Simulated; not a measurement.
# Geometry relaxation of WSe₂ (part 3 of 3)

WSe₂ (12 atoms in the cell); DFT PBE+D3(BJ), scalar-relativistic, plane waves, PAW, no spin polarisation; cutoff 420 eV, 12×12×1 k-mesh, Gaussian smearing of 0.02 eV. The structure derives from a Materials Project entry.

Geometry of the input (Å; fractional positions):
```
3.3178  0.0000  0.0000
-1.6589  2.8733  0.0000
0.0000  0.0000  36.4183
W  0.6667  0.3333  0.9061
W  0.6667  0.3333  0.2805
W  0.3333  0.6667  0.7195
W  0.3333  0.6667  0.0939
Se 0.3333  0.6667  0.9518
Se 0.3333  0.6667  0.3261
Se 0.6667  0.3333  0.7652
Se 0.6667  0.3333  0.1396
Se 0.3333  0.6667  0.8604
Se 0.3333  0.6667  0.2348
Se 0.6667  0.3333  0.6739
Se 0.6667  0.3333  0.0482
```

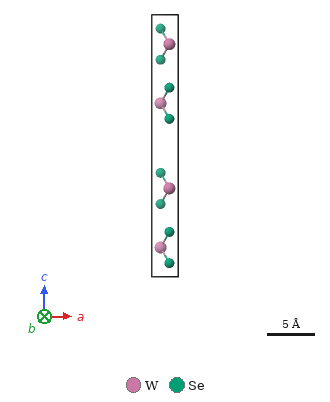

*The geometry at step 20 of the log (ball-and-stick view of the cell of the calculation, along the b axis).*

**Trajectory as extended XYZ, continued**
```
12
Lattice="3.2856 0.0000 0.0000 -1.6428 2.8454 0.0000 0.0000 0.0000 35.6398" Properties=species:S:1:pos:R:3:forces:R:3 step=3 energy=-85303.62609 pressure_GPa=-0.55
W     1.6428    0.9485   32.3006    0.0000   0.0000   0.0055
W     1.6428    0.9485    9.9588    0.0000   0.0000  -0.0333
W     0.0000    1.8969   25.6809    0.0000   0.0000   0.0333
W     0.0000    1.8969    3.3392    0.0000   0.0000  -0.0055
Se    0.0000    1.8969   33.9869    0.0000   0.0000   0.0230
Se    0.0000    1.8969   11.6432    0.0000   0.0000  -0.0094
Se    1.6428    0.9485   27.3656    0.0000   0.0000   0.0528
Se    1.6428    0.9485    5.0254    0.0000   0.0000   0.0112
Se    0.0000    1.8969   30.6144    0.0000   0.0000  -0.0112
Se    0.0000    1.8969    8.2741    0.0000   0.0000  -0.0528
Se    1.6428    0.9485   23.9965    0.0000   0.0000   0.0094
Se    1.6428    0.9485    1.6529    0.0000   0.0000  -0.0230
12
Lattice="3.2803 0.0000 0.0000 -1.6402 2.8408 0.0000 0.0000 0.0000 34.4602" Properties=species:S:1:pos:R:3:forces:R:3 step=5 energy=-85303.67301 pressure_GPa=-0.00
W     1.6402    0.9469   31.2608    0.0000   0.0000   0.0024
W     1.6402    0.9469    9.5938    0.0000   0.0000  -0.0007
W     0.0000    1.8939   24.8664    0.0000   0.0000   0.0007
W     0.0000    1.8939    3.1993    0.0000   0.0000  -0.0024
Se    0.0000    1.8939   32.9450    0.0000   0.0000  -0.0028
Se    0.0000    1.8939   11.2794    0.0000   0.0000   0.0012
Se    1.6402    0.9469   26.5516    0.0000   0.0000  -0.0047
Se    1.6402    0.9469    4.8834    0.0000   0.0000  -0.0057
Se    0.0000    1.8939   29.5768    0.0000   0.0000   0.0057
Se    0.0000    1.8939    7.9086    0.0000   0.0000   0.0047
Se    1.6402    0.9469   23.1808    0.0000   0.0000  -0.0012
Se    1.6402    0.9469    1.5152    0.0000   0.0000   0.0028
12
Lattice="3.2828 0.0000 0.0000 -1.6414 2.8430 0.0000 0.0000 0.0000 34.1561" Properties=species:S:1:pos:R:3:forces:R:3 step=7 energy=-85303.67368 pressure_GPa=-0.02
W     1.6414    0.9477   30.9647    0.0000   0.0000  -0.0063
W     1.6414    0.9477    9.5803    0.0000   0.0000   0.0119
W     0.0000    1.8953   24.5758    0.0000   0.0000  -0.0119
W     0.0000    1.8953    3.1914    0.0000   0.0000   0.0063
Se    0.0000    1.8953   32.6460    0.0000   0.0000   0.0246
Se    0.0000    1.8953   11.2654    0.0000   0.0000  -0.0028
Se    1.6414    0.9477   26.2595    0.0000   0.0000   0.0025
Se    1.6414    0.9477    4.8731    0.0000   0.0000   0.0187
Se    0.0000    1.8953   29.2830    0.0000   0.0000  -0.0187
Se    0.0000    1.8953    7.8967    0.0000   0.0000  -0.0025
Se    1.6414    0.9477   22.8908    0.0000   0.0000   0.0028
Se    1.6414    0.9477    1.5101    0.0000   0.0000  -0.0246
12
Lattice="3.2826 0.0000 0.0000 -1.6413 2.8428 0.0000 0.0000 0.0000 33.3391" Properties=species:S:1:pos:R:3:forces:R:3 step=9 energy=-85303.67652 pressure_GPa=0.02
W     1.6413    0.9476   30.1590    0.0000   0.0000  -0.0149
W     1.6413    0.9476    9.5813    0.0000   0.0000   0.0164
W     0.0000    1.8952   23.7578    0.0000   0.0000  -0.0164
W     0.0000    1.8952    3.1801    0.0000   0.0000   0.0149
Se    0.0000    1.8952   31.8393    0.0000   0.0000   0.0300
Se    0.0000    1.8952   11.2663    0.0000   0.0000   0.0004
Se    1.6413    0.9476   25.4410    0.0000   0.0000   0.0176
Se    1.6413    0.9476    4.8612    0.0000   0.0000   0.0380
Se    0.0000    1.8952   28.4779    0.0000   0.0000  -0.0380
Se    0.0000    1.8952    7.8981    0.0000   0.0000  -0.0176
Se    1.6413    0.9476   22.0728    0.0000   0.0000  -0.0004
Se    1.6413    0.9476    1.4998    0.0000   0.0000  -0.0300
12
Lattice="3.2809 0.0000 0.0000 -1.6404 2.8413 0.0000 0.0000 0.0000 32.3484" Properties=species:S:1:pos:R:3:forces:R:3 step=11 energy=-85303.68208 pressure_GPa=-0.03
W     1.6404    0.9471   29.1572    0.0000   0.0000  -0.0022
W     1.6404    0.9471    9.5904    0.0000   0.0000   0.0033
W     0.0000    1.8942   22.7580    0.0000   0.0000  -0.0033
W     0.0000    1.8942    3.1912    0.0000   0.0000   0.0022
Se    0.0000    1.8942   30.8408    0.0000   0.0000  -0.0056
Se    0.0000    1.8942   11.2763    0.0000   0.0000  -0.0060
Se    1.6404    0.9471   24.4432    0.0000   0.0000  -0.0072
Se    1.6404    0.9471    4.8749    0.0000   0.0000   0.0002
Se    0.0000    1.8942   27.4735    0.0000   0.0000  -0.0002
Se    0.0000    1.8942    7.9052    0.0000   0.0000   0.0072
Se    1.6404    0.9471   21.0721    0.0000   0.0000   0.0060
Se    1.6404    0.9471    1.5076    0.0000   0.0000   0.0056
12
Lattice="3.2793 0.0000 0.0000 -1.6397 2.8400 0.0000 0.0000 0.0000 31.4164" Properties=species:S:1:pos:R:3:forces:R:3 step=13 energy=-85303.68731 pressure_GPa=-0.12
W     1.6397    0.9467   28.2399    0.0000   0.0000  -0.0035
W     1.6397    0.9467    9.6009    0.0000   0.0000   0.0029
W     0.0000    1.8933   21.8155    0.0000   0.0000  -0.0029
W     0.0000    1.8933    3.1765    0.0000   0.0000   0.0035
Se    0.0000    1.8933   29.9266    0.0000   0.0000  -0.0680
Se    0.0000    1.8933   11.2891    0.0000   0.0000  -0.0332
Se    1.6397    0.9467   23.5028    0.0000   0.0000  -0.0243
Se    1.6397    0.9467    4.8628    0.0000   0.0000  -0.0264
Se    0.0000    1.8933   26.5536    0.0000   0.0000   0.0264
Se    0.0000    1.8933    7.9136    0.0000   0.0000   0.0243
Se    1.6397    0.9467   20.1273    0.0000   0.0000   0.0332
Se    1.6397    0.9467    1.4898    0.0000   0.0000   0.0680
12
Lattice="3.2817 0.0000 0.0000 -1.6409 2.8420 0.0000 0.0000 0.0000 30.4867" Properties=species:S:1:pos:R:3:forces:R:3 step=15 energy=-85303.69555 pressure_GPa=0.31
W     1.6409    0.9473   27.3006    0.0000   0.0000  -0.0071
W     1.6409    0.9473    9.6027    0.0000   0.0000  -0.0009
W     0.0000    1.8947   20.8840    0.0000   0.0000   0.0009
W     0.0000    1.8947    3.1861    0.0000   0.0000   0.0071
Se    0.0000    1.8947   28.9788    0.0000   0.0000   0.0839
Se    0.0000    1.8947   11.2825    0.0000   0.0000   0.1007
Se    1.6409    0.9473   22.5632    0.0000   0.0000   0.1053
Se    1.6409    0.9473    4.8644    0.0000   0.0000   0.1020
Se    0.0000    1.8947   25.6223    0.0000   0.0000  -0.1020
Se    0.0000    1.8947    7.9236    0.0000   0.0000  -0.1053
Se    1.6409    0.9473   19.2042    0.0000   0.0000  -0.1007
Se    1.6409    0.9473    1.5079    0.0000   0.0000  -0.0839
12
Lattice="3.2860 0.0000 0.0000 -1.6430 2.8457 0.0000 0.0000 0.0000 29.6271" Properties=species:S:1:pos:R:3:forces:R:3 step=17 energy=-85303.71041 pressure_GPa=-0.35
W     1.6430    0.9486   26.4273    0.0000   0.0000   0.0005
W     1.6430    0.9486    9.5990    0.0000   0.0000   0.0078
W     0.0000    1.8972   20.0280    0.0000   0.0000  -0.0078
W     0.0000    1.8972    3.1997    0.0000   0.0000  -0.0005
Se    0.0000    1.8972   28.1095    0.0000   0.0000  -0.0030
Se    0.0000    1.8972   11.2843    0.0000   0.0000  -0.0195
Se    1.6430    0.9486   21.7125    0.0000   0.0000  -0.0281
Se    1.6430    0.9486    4.8819    0.0000   0.0000  -0.0052
Se    0.0000    1.8972   24.7452    0.0000   0.0000   0.0052
Se    0.0000    1.8972    7.9145    0.0000   0.0000   0.0281
Se    1.6430    0.9486   18.3427    0.0000   0.0000   0.0195
Se    1.6430    0.9486    1.5176    0.0000   0.0000   0.0030
12
Lattice="3.2829 0.0000 0.0000 -1.6415 2.8431 0.0000 0.0000 0.0000 28.2216" Properties=species:S:1:pos:R:3:forces:R:3 step=20 energy=-85303.74705 pressure_GPa=0.05
W     1.6415    0.9477   25.0629    0.0000   0.0000  -0.0070
W     1.6415    0.9477    9.5230    0.0000   0.0000   0.0161
W     0.0000    1.8954   18.6986    0.0000   0.0000  -0.0161
W     0.0000    1.8954    3.1587    0.0000   0.0000   0.0070
Se    0.0000    1.8954   26.7439    0.0000   0.0000  -0.0096
Se    0.0000    1.8954   11.2055    0.0000   0.0000   0.0665
Se    1.6415    0.9477   20.3803    0.0000   0.0000   0.0208
Se    1.6415    0.9477    4.8396    0.0000   0.0000   0.0173
Se    0.0000    1.8954   23.3820    0.0000   0.0000  -0.0173
Se    0.0000    1.8954    7.8413    0.0000   0.0000  -0.0208
Se    1.6415    0.9477   17.0161    0.0000   0.0000  -0.0665
Se    1.6415    0.9477    1.4777    0.0000   0.0000   0.0096
12
Lattice="3.2800 0.0000 0.0000 -1.6400 2.8405 0.0000 0.0000 0.0000 27.5336" Properties=species:S:1:pos:R:3:forces:R:3 step=22 energy=-85303.79112 pressure_GPa=0.10
W     1.6400    0.9468   24.3664    0.0000   0.0000  -0.0093
W     1.6400    0.9468    9.5418    0.0000   0.0000   0.0290
W     0.0000    1.8937   17.9918    0.0000   0.0000  -0.0290
W     0.0000    1.8937    3.1672    0.0000   0.0000   0.0093
Se    0.0000    1.8937   26.0473    0.0000   0.0000   0.0217
Se    0.0000    1.8937   11.2271    0.0000   0.0000   0.0576
Se    1.6400    0.9468   19.6760    0.0000   0.0000   0.0003
Se    1.6400    0.9468    4.8483    0.0000   0.0000   0.0387
Se    0.0000    1.8937   22.6853    0.0000   0.0000  -0.0387
Se    0.0000    1.8937    7.8577    0.0000   0.0000  -0.0003
Se    1.6400    0.9468   16.3065    0.0000   0.0000  -0.0576
Se    1.6400    0.9468    1.4863    0.0000   0.0000  -0.0217
12
Lattice="3.2792 0.0000 0.0000 -1.6396 2.8399 0.0000 0.0000 0.0000 26.7766" Properties=species:S:1:pos:R:3:forces:R:3 step=24 energy=-85303.85834 pressure_GPa=0.11
W     1.6396    0.9466   23.6226    0.0000   0.0000  -0.0149
W     1.6396    0.9466    9.5188    0.0000   0.0000   0.0478
W     0.0000    1.8933   17.2577    0.0000   0.0000  -0.0478
W     0.0000    1.8933    3.1539    0.0000   0.0000   0.0149
Se    0.0000    1.8933   25.3028    0.0000   0.0000   0.0213
Se    0.0000    1.8933   11.2052    0.0000   0.0000   0.0771
Se    1.6396    0.9466   18.9424    0.0000   0.0000  -0.0129
Se    1.6396    0.9466    4.8346    0.0000   0.0000   0.0468
Se    0.0000    1.8933   21.9420    0.0000   0.0000  -0.0468
Se    0.0000    1.8933    7.8341    0.0000   0.0000   0.0129
Se    1.6396    0.9466   15.5714    0.0000   0.0000  -0.0771
Se    1.6396    0.9466    1.4737    0.0000   0.0000  -0.0213
12
Lattice="3.2796 0.0000 0.0000 -1.6398 2.8402 0.0000 0.0000 0.0000 26.1048" Properties=species:S:1:pos:R:3:forces:R:3 step=26 energy=-85303.95285 pressure_GPa=0.06
W     1.6398    0.9467   22.9510    0.0000   0.0000  -0.0092
W     1.6398    0.9467    9.5198    0.0000   0.0000   0.0284
W     0.0000    1.8935   16.5850    0.0000   0.0000  -0.0284
W     0.0000    1.8935    3.1538    0.0000   0.0000   0.0092
Se    0.0000    1.8935   24.6310    0.0000   0.0000   0.0227
Se    0.0000    1.8935   11.2048    0.0000   0.0000   0.1141
Se    1.6398    0.9467   18.2703    0.0000   0.0000  -0.0271
Se    1.6398    0.9467    4.8338    0.0000   0.0000   0.0551
Se    0.0000    1.8935   21.2710    0.0000   0.0000  -0.0551
Se    0.0000    1.8935    7.8345    0.0000   0.0000   0.0271
Se    1.6398    0.9467   14.8999    0.0000   0.0000  -0.1141
Se    1.6398    0.9467    1.4737    0.0000   0.0000  -0.0227
12
Lattice="3.2794 0.0000 0.0000 -1.6397 2.8401 0.0000 0.0000 0.0000 25.6257" Properties=species:S:1:pos:R:3:forces:R:3 step=28 energy=-85304.02194 pressure_GPa=-0.23
W     1.6397    0.9467   22.4555    0.0000   0.0000   0.0168
W     1.6397    0.9467    9.5853    0.0000   0.0000  -0.1240
W     0.0000    1.8934   16.0404    0.0000   0.0000   0.1240
W     0.0000    1.8934    3.1703    0.0000   0.0000  -0.0168
Se    0.0000    1.8934   24.1502    0.0000   0.0000  -0.2189
Se    0.0000    1.8934   11.2602    0.0000   0.0000   0.1843
Se    1.6397    0.9467   17.7243    0.0000   0.0000   0.0258
Se    1.6397    0.9467    4.8628    0.0000   0.0000  -0.1423
Se    0.0000    1.8934   20.7629    0.0000   0.0000   0.1423
Se    0.0000    1.8934    7.9014    0.0000   0.0000  -0.0258
Se    1.6397    0.9467   14.3656    0.0000   0.0000  -0.1843
Se    1.6397    0.9467    1.4756    0.0000   0.0000   0.2189
12
Lattice="3.2790 0.0000 0.0000 -1.6395 2.8397 0.0000 0.0000 0.0000 25.5874" Properties=species:S:1:pos:R:3:forces:R:3 step=30 energy=-85304.02984 pressure_GPa=0.01
W     1.6395    0.9466   22.3993    0.0000   0.0000  -0.0043
W     1.6395    0.9466    9.5863    0.0000   0.0000   0.0033
W     0.0000    1.8931   16.0011    0.0000   0.0000  -0.0033
W     0.0000    1.8931    3.1881    0.0000   0.0000   0.0043
Se    0.0000    1.8931   24.0833    0.0000   0.0000  -0.0049
Se    0.0000    1.8931   11.2708    0.0000   0.0000   0.0047
Se    1.6395    0.9466   17.6856    0.0000   0.0000  -0.0019
Se    1.6395    0.9466    4.8722    0.0000   0.0000   0.0049
Se    0.0000    1.8931   20.7152    0.0000   0.0000  -0.0049
Se    0.0000    1.8931    7.9018    0.0000   0.0000   0.0019
Se    1.6395    0.9466   14.3165    0.0000   0.0000  -0.0047
Se    1.6395    0.9466    1.5041    0.0000   0.0000   0.0049
12
Lattice="3.2793 0.0000 0.0000 -1.6397 2.8400 0.0000 0.0000 0.0000 25.5828" Properties=species:S:1:pos:R:3:forces:R:3 step=32 energy=-85304.03005 pressure_GPa=0.02
W     1.6397    0.9467   22.3841    0.0000   0.0000   0.0002
W     1.6397    0.9467    9.5938    0.0000   0.0000  -0.0004
W     0.0000    1.8933   15.9891    0.0000   0.0000   0.0004
W     0.0000    1.8933    3.1988    0.0000   0.0000  -0.0002
Se    0.0000    1.8933   24.0679    0.0000   0.0000   0.0076
Se    0.0000    1.8933   11.2775    0.0000   0.0000   0.0076
Se    1.6397    0.9467   17.6728    0.0000   0.0000   0.0070
Se    1.6397    0.9467    4.8826    0.0000   0.0000   0.0062
Se    0.0000    1.8933   20.7002    0.0000   0.0000  -0.0062
Se    0.0000    1.8933    7.9100    0.0000   0.0000  -0.0070
Se    1.6397    0.9467   14.3053    0.0000   0.0000  -0.0076
Se    1.6397    0.9467    1.5150    0.0000   0.0000  -0.0076
12
Lattice="3.2791 0.0000 0.0000 -1.6395 2.8398 0.0000 0.0000 0.0000 25.5865" Properties=species:S:1:pos:R:3:forces:R:3 step=34 energy=-85304.02291 pressure_GPa=-0.01
W     1.6395    0.9466   22.3878    0.0000   0.0000   0.0000
W     1.6395    0.9466    9.5951    0.0000   0.0000   0.0000
W     0.0000    1.8932   15.9914    0.0000   0.0000   0.0000
W     0.0000    1.8932    3.1986    0.0000   0.0000   0.0000
Se    0.0000    1.8932   24.0721    0.0000   0.0000   0.0011
Se    0.0000    1.8932   11.2794    0.0000   0.0000   0.0008
Se    1.6395    0.9466   17.6756    0.0000   0.0000   0.0009
Se    1.6395    0.9466    4.8829    0.0000   0.0000   0.0007
Se    0.0000    1.8932   20.7035    0.0000   0.0000  -0.0007
Se    0.0000    1.8932    7.9108    0.0000   0.0000  -0.0009
Se    1.6395    0.9466   14.3071    0.0000   0.0000  -0.0008
Se    1.6395    0.9466    1.5143    0.0000   0.0000  -0.0011
```

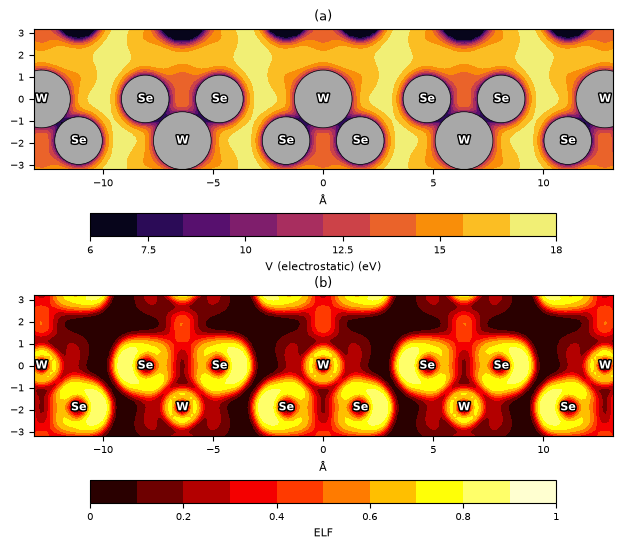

*(a) electrostatic potential (local pseudopotential plus Hartree) felt by an electron; (b) electron localisation function on the (110) plane of the calculation cell. Grey discs, where drawn, cover atomic cores.*

Atoms in the plane: W and Se. W–Se (2.53 Å): the ELF is about 0.55 at the midpoint. The strong features right at W lie inside the PAW spheres (semicore, d or f shells) and say nothing about bonding. Outside the cores the potential energy rises away from the atoms and is highest about 2.4 Å from the nearest atoms; outside the discs it spans about 11 eV, and its zero is arbitrary. In a PAW calculation such maps are meaningful between the atoms, not at the nuclei.

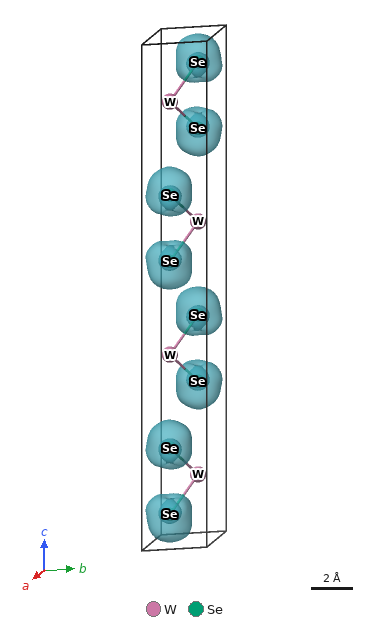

*Isosurface of the electron localisation function at 0.65 (cyan), seen slightly off an axis. Only the valence region is drawn (cores and ρ < 0.01 e/Å³ removed). Sticks mark near contacts. The outline is the calculation cell.*

Values along some short contacts: W–Se (2.53 Å): the ELF is about 0.55 at the midpoint.

**Results in brief**

| quantity | value |
| --- | --- |
| outcome | converged |
| space group (tolerance 0.01 Å) | P-3m1 (164) → P6₃/mmc (194) |
| electrons treated | 184 |
| free energy | −85304.0229 eV |
| Fermi energy | 13.789 eV |
| gap on the k-point mesh | 0.90 eV |
| pressure | −0.01 GPa |
| final volume | 238.25 Å³ |
| largest force (length of the vector) at the end | 0.001 eV/Å |
| final cell | a = 3.279 Å, b = 3.279 Å, c = 25.586 Å, α = 90.00°, β = 90.00°, γ = 120.00° |
| wall time | 9.9 min (CPU time 20 min) |
| peak memory | 1.2 GiB |

**Notes**

Spin–orbit coupling is left out, which matters for W.

Hardware used: 2 threads of Arm Neoverse V2. The host was shared with other jobs. The program was a development build.
